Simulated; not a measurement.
Structure data:

```cif
data_structure
_symmetry_space_group_name_H-M 'P 1'
_symmetry_Int_Tables_number 1
_cell_length_a 3.9530
_cell_length_b 3.9530
_cell_length_c 4.0387
_cell_angle_alpha 90.000
_cell_angle_beta 90.000
_cell_angle_gamma 90.000
_cell_volume 63.11
loop_
_atom_site_label
_atom_site_type_symbol
_atom_site_fract_x
_atom_site_fract_y
_atom_site_fract_z
_atom_site_occupancy
Ti1 Ti 0.00000 0.00000 0.00000 1
Al1 Al 0.47934 0.00000 0.48570 1
Ti2 Ti 0.50000 0.50000 0.00000 1
Al2 Al 0.97934 0.50000 0.48570 1
```

Q: What would you see if this were drawn?

A: The compound is TiAl. Symmetry: Cm (No. 8), base-centred monoclinic lattice. Counting shared atoms by their share gives 2 Ti, 2 Al, or 4 atoms. About every Ti there are eight Al and four Ti in a distorted cuboctahedral arrangement (2.73 to 2.92 Å to Al, 2.80 Å to Ti). Al is coordinated by eight Ti and four Al in a distorted cuboctahedral arrangement (2.73 to 2.92 Å to Ti, 2.80 Å to Al). The bonds build a three-dimensional framework.

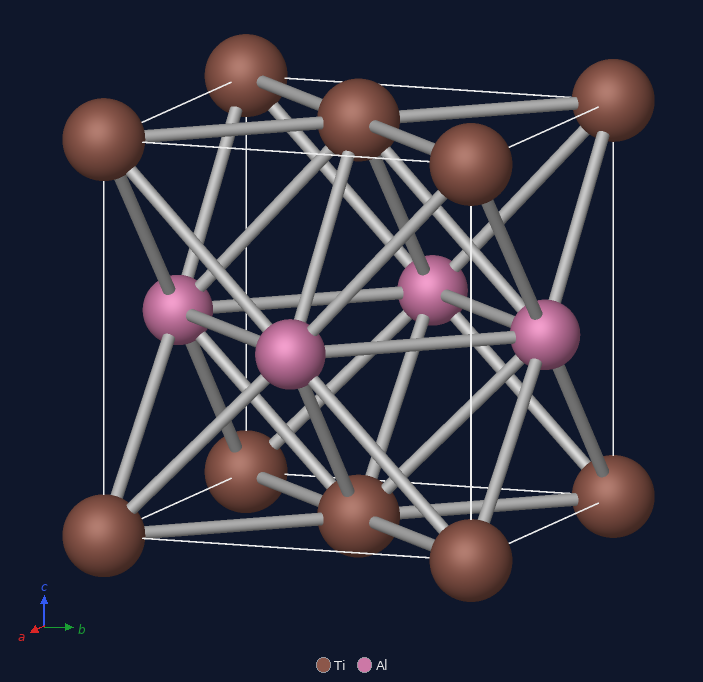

This ball-and-stick model is shown slightly off an axis. The frame is the conventional unit cell; atoms at its boundary are shown with their periodic copies.

Origin of the cell: a structure as deposited in the Crystallography Open Database. The cell was then strained or its atoms displaced on purpose. It was run through an electronic-structure code as a DFT input.

Run time: the PBEsol single point behind this (2 atoms in its input) took 72 s of wall time on one thread of Intel Xeon Platinum 8375C (Ice Lake), with a peak memory of 1.2 GiB. The command was `dft run input.yaml --threads 1 --pin off --max-ram 2560MiB --backend cpu --events-out ev --progress --plain --runs-dir out`. The host was shared, and the program was a development build.
